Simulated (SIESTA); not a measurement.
**Energy of RbBr along an even scaling of the cell**

System: RbBr (2 atoms in the cell).
Method: Kohn-Sham DFT of a periodic cell, PBEsol, PseudoDojo 0.4 standard, converted to PSML, no spin polarisation (SIESTA 5.4.2).

The 7 runs differ only in the geometry, by an even scaling of the cell at fixed fractional positions. The structure derives from an entry of the Crystallography Open Database.

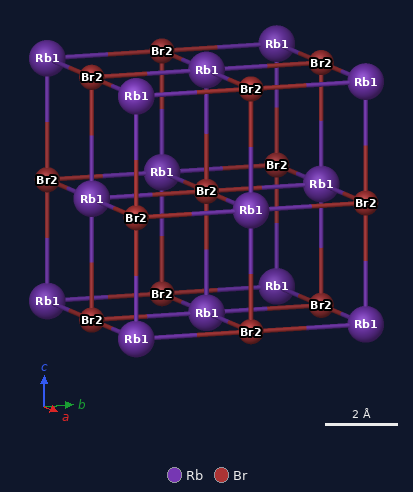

Figure 1. The structure of run 4 (ball-and-stick view of the cell 4 times as large as that of the calculation, set on its symmetry axes, seen slightly off an axis; atoms are numbered from 1 in the order of the input). An atom can appear more than once, as a periodic image.

## Input of run 4
```
SystemName                      RbBr
SystemLabel                     RbBr
NumberOfSpecies                 2
NumberOfAtoms                   2
%block ChemicalSpeciesLabel
  1  37 Rb
  2  35 Br
%endblock ChemicalSpeciesLabel

LatticeConstant                 1.0 Ang
%block LatticeVectors
     0.0000000000     3.4270000000     3.4270000000
     3.4270000000     0.0000000000     3.4270000000
     3.4270000000     3.4270000000     0.0000000000
%endblock LatticeVectors
AtomicCoordinatesFormat         Fractional
%block AtomicCoordinatesAndAtomicSpecies
     0.0000000000     0.0000000000     0.0000000000  1  Rb
     0.5000000000     0.5000000000     0.5000000000  2  Br
%endblock AtomicCoordinatesAndAtomicSpecies

%block kgrid.MonkhorstPack
    7   0   0  0.0
    0   7   0  0.0
    0   0   7  0.0
%endblock kgrid.MonkhorstPack
XC.Functional                   GGA
XC.Authors                      PBEsol
PAO.BasisSize                   DZP
PAO.EnergyShift                 0.003 Ry
Mesh.Cutoff                     500 Ry
OccupationFunction              FD
ElectronicTemperature           0.05 eV
MaxSCFIterations                120
SCF.MustConverge                false
SCF.Mixer.Method                Pulay
SCF.Mixer.Weight                0.25
SCF.Mixer.History               8
SCF.DM.Tolerance                5.0e-05
SCF.H.Tolerance                 1.0e-03 eV
WriteForces                     true
Charge.Mulliken                 end
%block PAO.Basis
  Rb 5
  n=4 0 2
    4.197 0.000
  n=5 0 2
    9.500 0.000
  n=4 1 2
    5.129 0.000
  n=5 1 1
    9.500
  n=4 2 1
    7.000
%endblock PAO.Basis
```

Command:
```bash
siesta RbBr.fdf > RbBr.out 2>&1
```

Run 3 differs from it as follows:
```diff
-     0.0000000000     3.4270000000     3.4270000000
-     3.4270000000     0.0000000000     3.4270000000
-     3.4270000000     3.4270000000     0.0000000000
+     0.0000000000     3.4039993070     3.4039993070
+     3.4039993070     0.0000000000     3.4039993070
+     3.4039993070     3.4039993070     0.0000000000
```

## Results, with one run withheld

```csv
run,volume per atom (Å³),"free energy per atom, from the lowest run given (meV)",pressure (GPa),gap on the mesh (eV)
1,37.833,6.62,1.00,4.45
2,38.638,2.62,0.60,4.40
3,39.443,?,?,?
4,40.248,0.00,−0.03,4.30
5,41.053,0.92,−0.33,4.25
6,41.858,3.19,−0.56,4.21
7,42.663,6.54,−0.76,4.16
```

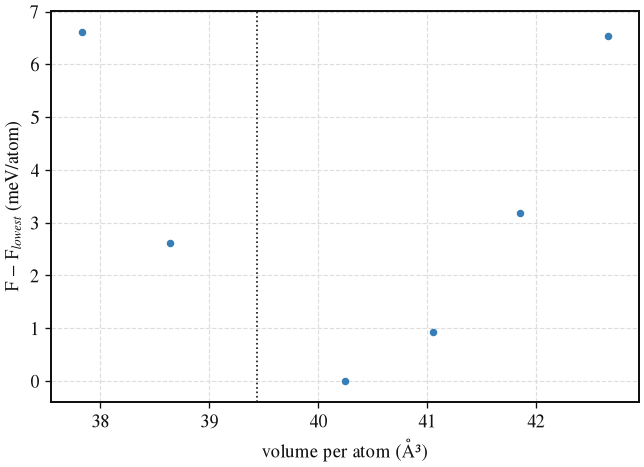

Figure 2. Free energy per atom of the runs given; the dotted line marks run 3.

Fit the runs given and predict run 3.

A cubic polynomial in V^(−2/3) (the Birch–Murnaghan form), fitted to the 6 runs given, misses them by at most 0.02 meV per atom. With x = V^(−2/3) − 0.08504 Å⁻², it reads F = 0.018306 − 348.4 x + 5.6404e+05 x² + 3.8539e+06 x³ (meV per atom). At run 3 it gives 0.48 meV per atom, and the run itself gives 0.53. The slope of the fit gives a pressure −dF/dV of 0.26 GPa there, and the run prints 0.25 GPa. The fit has its minimum at 40.106 Å³ per atom, where V d²F/dV² gives 14.7 GPa: the bulk modulus at this level, since symmetry fixes the shape and the positions. The gap on the mesh goes, without turning, from 4.45 eV in run 1 to 4.16 eV in run 7; run 3 has 4.35 eV. These are gaps of this functional on this mesh, which can miss the band edges; they aren't the measured gap.

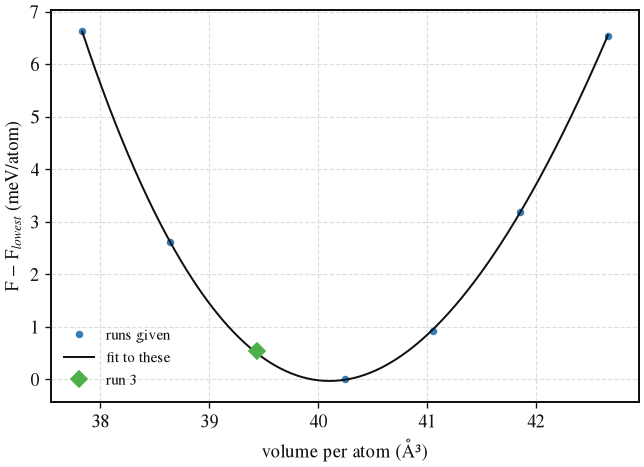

Figure 3. The fit and the withheld run.

## Some lines of the output (run 3)
```
[...]
outcell: Cell volume (Ang**3)        :     78.8857
stepf: Fermi-Dirac step function
siesta: Etot    =     -1166.633247
siesta: FreeEng =     -1166.633247
        iscf     Eharris(eV)        E_KS(eV)     FreeEng(eV)     dDmax    Ef(eV) dHmax(eV)
siesta: E_KS(eV) =            -1166.7926
siesta: E_KS - E_eggbox =     -1166.7926
siesta: Etot    =     -1166.792572
siesta: FreeEng =     -1166.792572
siesta:         Fermi =      -4.131784
siesta: Cell volume =         78.885718 Ang**3
    Orbital volume contribution        =           2.667888 eV
```

Notes: Points of doubt noted for this run: mulliken charges mean little with such far-reaching orbitals. With a small basis of atomic orbitals these values can differ much from converged plane-wave results.

Time and hardware: 7 timed runs behind this (PBEsol single point; inputs of 2 atoms) needed 12 to 15 s of wall time each (median 13 s), on one thread of Arm Neoverse V2. The hosts were shared with other jobs.
